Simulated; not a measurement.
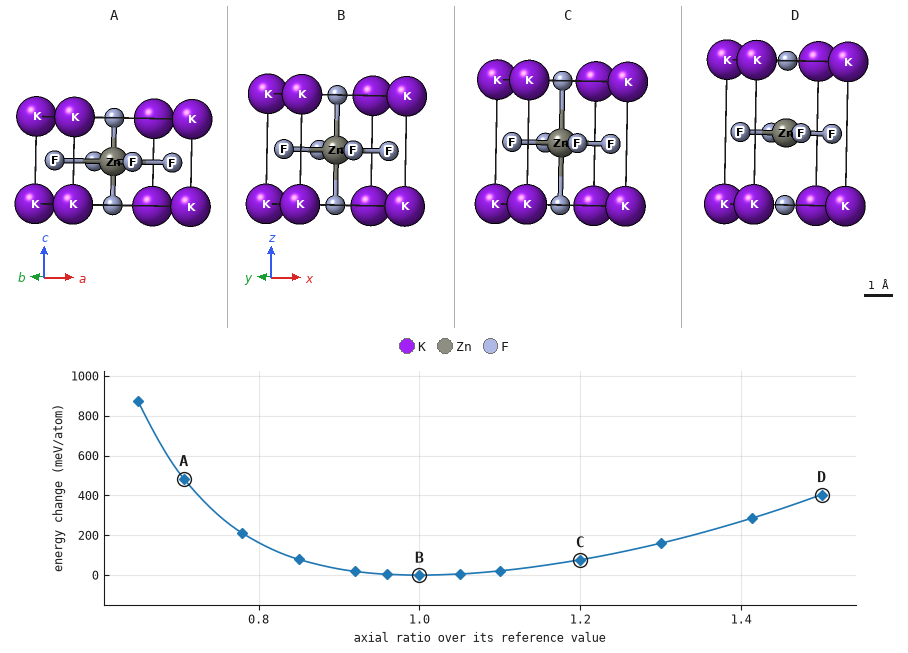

A scan of crystalline KZnF3 (Pm-3m): the ratio of the cell's length along z to its lengths across, counted as 1 for the reference, is changed at fixed volume (a tetragonal or Bain path), with the atoms kept at their fractional coordinates. x, y and z are the Cartesian axes of the input. The lettered frames are marked on the plot. Style: ball-and-stick. Shown: the cell of the calculation, along the b axis, with a slight tilt.

Level of theory: DFT PBE, scalar-relativistic, plane waves, PAW. Set-up: plane-wave cutoff 420 eV; k-point mesh 6 × 6 × 6; occupations gaussian; smearing width 0.05 eV; no spin polarisation. Energies (free energies at the smearing named) are counted from the cell as listed in its source, which wasn't relaxed.

Describe the profile.

Answer. Of the computed points the lowest is at the relative ratio 1.00, 0 meV/atom. The end points stand at 875 meV/atom (0.65) and 404 meV/atom (1.50). The unrelaxed reference is under a pressure of 4.6 GPa. The distortion takes the space group from Pm-3m to P4/mmm. At the relative ratio 1.50 the cell of the drawing goes a 4.050 → 3.538 Å, b 4.050 → 3.538 Å, c 4.050 → 5.307 Å.

Time and hardware: 13 of the runs behind this (PBE single point; inputs of 5 atoms) took 3.1 to 5 s of wall time each (median 4.1 s), on one thread of Arm Neoverse V2. Launch command: `dft run input.yaml --threads 1 --pin off --max-ram 2560MiB --backend cpu --events-out ev --progress --plain --runs-dir out`. The hosts were shared, so the times are rough. The program was a development build.
